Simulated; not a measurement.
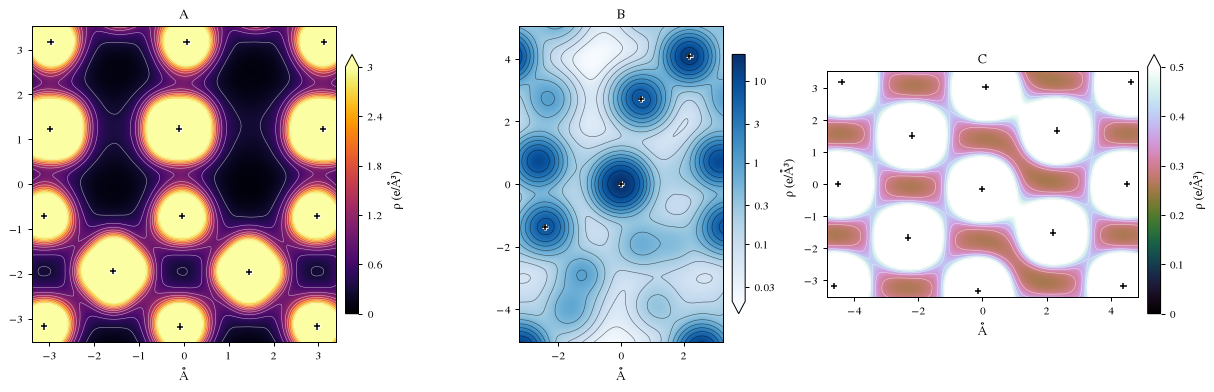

The valence electron density of 3 systems, each on a plane through atoms (crosses mark nuclei in the plane).

The calculation used DFT PBE, scalar-relativistic, plane waves, PAW.

System 1: Ir2O3, the (010) plane of the conventional cell. Space group P1; a generated structure, not necessarily the stable one; computed without spin polarisation.

System 2: W, the (110) plane of the conventional cell. Space group P-1; not relaxed (largest force 1.6 eV/Å).

```
W
1.0
     1.59178   -1.59178    1.59178
    -1.59178   -1.59178    1.59178
     0.31836   -6.68547   -6.04876
W
4
Direct
  0.82500 0.75000 0.12500
  0.17500 0.25000 0.87500
  0.72500 0.75000 0.62500
  0.27500 0.25000 0.37500
```

System 3: AgSn4O8 (cell charge +1, with a compensating background) (cell with a defect), the (101) plane of the calculation cell. 

```
Sn O Ag
1.0
    -4.82652    0.00000    3.23817
     4.82652    0.00000    3.23817
     0.00000    4.82837   -3.23817
Sn O Ag
4 8 1
Direct
  0.21498 0.77087 0.51114
  0.73916 0.20275 0.46719
  0.01711 0.00540 0.03394
  0.45090 0.48208 0.94439
  0.02721 0.32313 0.32855
  0.41378 0.78285 0.24721
  0.89796 0.74854 0.20414
  0.43758 0.20466 0.12909
  0.55499 0.80732 0.84917
  0.02383 0.19271 0.77416
  0.01496 0.66549 0.73103
  0.47406 0.19759 0.64981
  0.60305 0.61284 0.48908
```

Question: Match each panel to its system.

Answer: Panel A is system 1, Ir2O3: the plane holds Ir and O. Ir–O (1.95 Å): ρ is about 0.99 e/Å³ halfway. Panel B is system 3, AgSn4O8: the plane holds Sn, O and Ag. Sn–O (2.06 Å): ρ is about 0.67 e/Å³ halfway. Panel C is system 2, W: the plane holds W. W–W (2.63 Å): ρ is about 0.52 e/Å³ halfway.

Wall time of the runs: PBE relaxation (13 atoms), 65 s on 4 threads; PBE single point (2 runs, 4 to 20 atoms), 76 to 82 s each on 2 to 4 threads. They ran on various AMD EPYC, Arm Neoverse and Intel Xeon processors. Launch command of the longest: `dft run input.yaml --threads 2 --pin off --max-ram 5120MiB --backend cpu --events-out ev --progress --plain --runs-dir out`. The times give a sense of scale, and aren't a controlled comparison. The hosts were shared, so the times are rough. The program was a development build.
